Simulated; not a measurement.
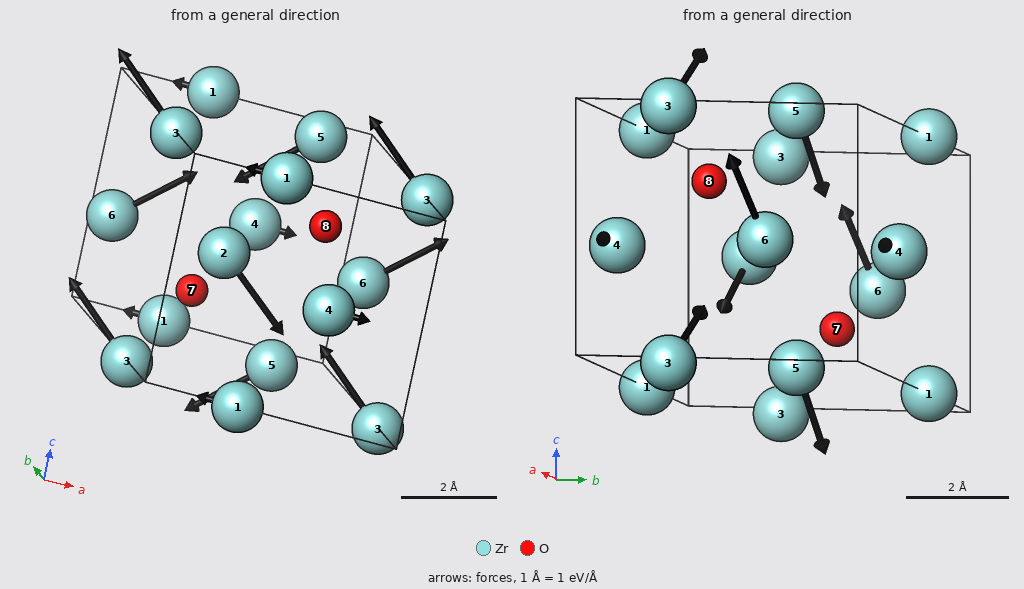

We look at a spheres-only model of the crystal from two general directions. The lines enclose the simulation cell; boundary atoms appear with their images. The arrows are the computed forces on the atoms.

System: Zr$_{3}$O. Run with DFT PBEsol, scalar-relativistic, plane waves, PAW and these settings: a kinetic-energy cutoff of 420 eV, k-points on a 12×12×8 grid, Gaussian smearing of 0.15 eV, no spin polarisation.

Do the forces show a relaxed structure?

No. The atoms still feel forces of up to about 1.6 eV/Å, far above a usual threshold of 0.01 to 0.03 eV/Å.

Which atom feels the largest force?

Zr2, Zr3, Zr5 and Zr6, about 1.6 eV/Å.

The structure was taken from a structure as deposited in the Crystallography Open Database. The cell was then strained or its atoms displaced on purpose. It was run through an electronic-structure code as a DFT input.

Run time: the PBEsol single point behind this (8 atoms in its input) took 33 s on 2 threads of Intel Xeon 6975P-C (Granite Rapids), with a peak memory of 1.2 GiB. The host was shared with other jobs. The program was a development build.
